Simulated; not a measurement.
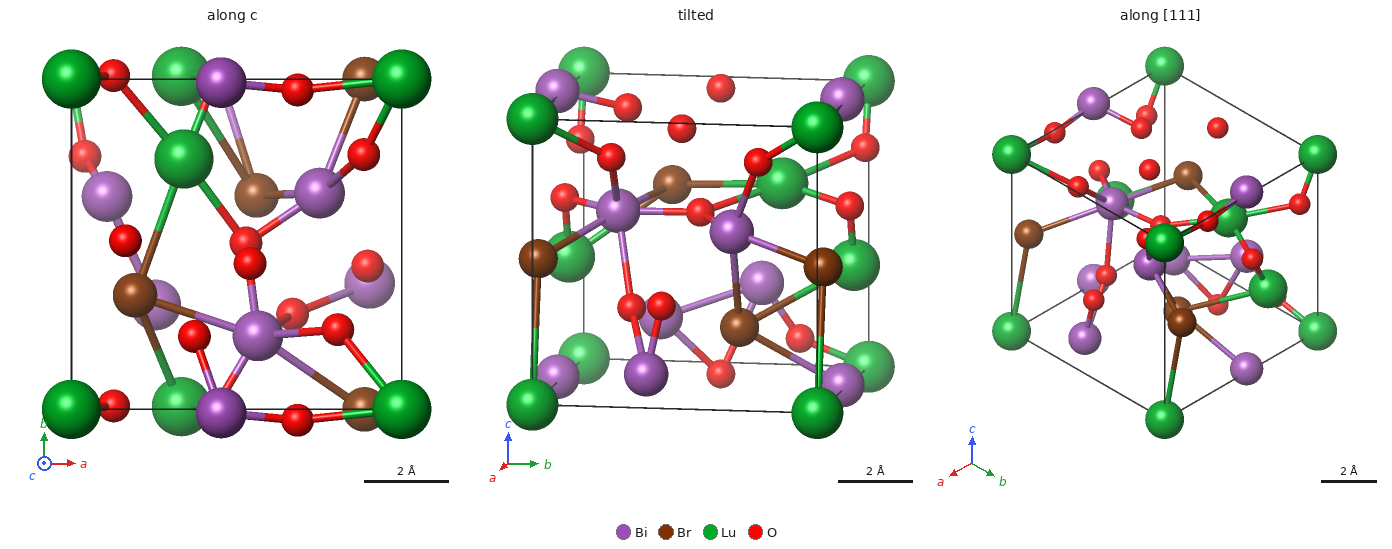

Structure drawing (ball-and-stick), viewed along the c axis, slightly off an axis and along [111]. The frame is the simulation cell; atoms at its boundary are shown with their periodic copies. Cell: a = 7.878 Å, b = 7.878 Å, c = 7.878 Å, α = 90.00°, β = 90.00°, γ = 90.00°.

- The stoichiometry is LuBi$_{2}$BrO$_{4}$.
- There is no symmetry operation other than the lattice translations (P1).
- The atoms show no order inside the cell.
- It has 24 atoms to the cell (3 Lu, 6 Bi, 3 Br, 12 O).

Provenance: a structure based on an entry of the Crystallography Open Database. Earlier steps of the study may have refined or changed the cell and positions. It was set up as input for a calculation with the program.

Time and hardware: the PBEsol relaxation behind this (24 atoms in its input) lasted 17 s of wall time on 8 threads of Arm Neoverse V2, with a peak memory of 0.67 GiB. The host was shared with other jobs. The program was a development build.
